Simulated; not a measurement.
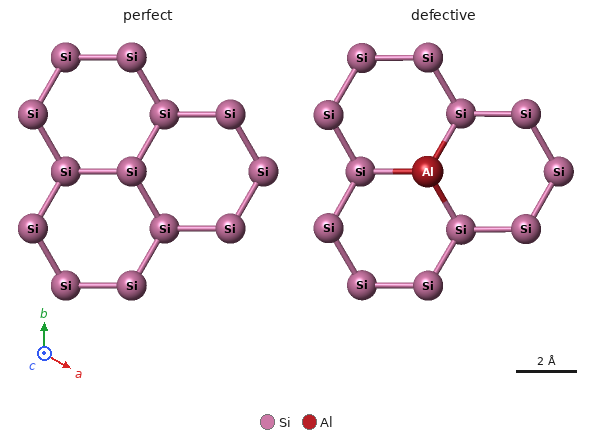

Left: perfect Si. Right: the same region with one point defect, after relaxing the atoms in a supercell of 36 sites. Style: ball-and-stick. Shown: the atoms within 5.4 Å of one point, in a slice 3.4 Å thick across the line of sight, along the c axis.

Level of theory: DFT PBE, scalar-relativistic, plane waves, PAW. Settings: plane-wave cutoff 420 eV; k-point mesh 2 × 2 × 2; occupations gaussian; smearing width 0.02 eV; mesh shifted by (0.5, 0.5, 0.5); no spin polarisation. The cell is small and the k-mesh coarse, so the numbers are rough. A uniform background neutralises the charged cell. The axes drawn are those of the host's conventional cell.

### What kind of defect was made?

A silicon atom is replaced by aluminium.

The charge state of the cell is −1.

### What does the relaxation do around it?

In the host the Si atom has 4 Si at 2.36 to 2.38 Å; the Al atom ends with 4 Si at 2.41 to 2.44 Å. Of the host's atoms, a silicon atom moves furthest from its site, by 0.07 Å.

Wall time of the runs with 36 atoms in the input, where recorded: PBE single point, 6.1 s on 4 threads of AMD EPYC 7R43 (Zen 3); PBE relaxation, 36 s on 4 threads of Arm Neoverse V2. This isn't a like-for-like benchmark. The machines were shared, so the times are rough. The program was a development build.
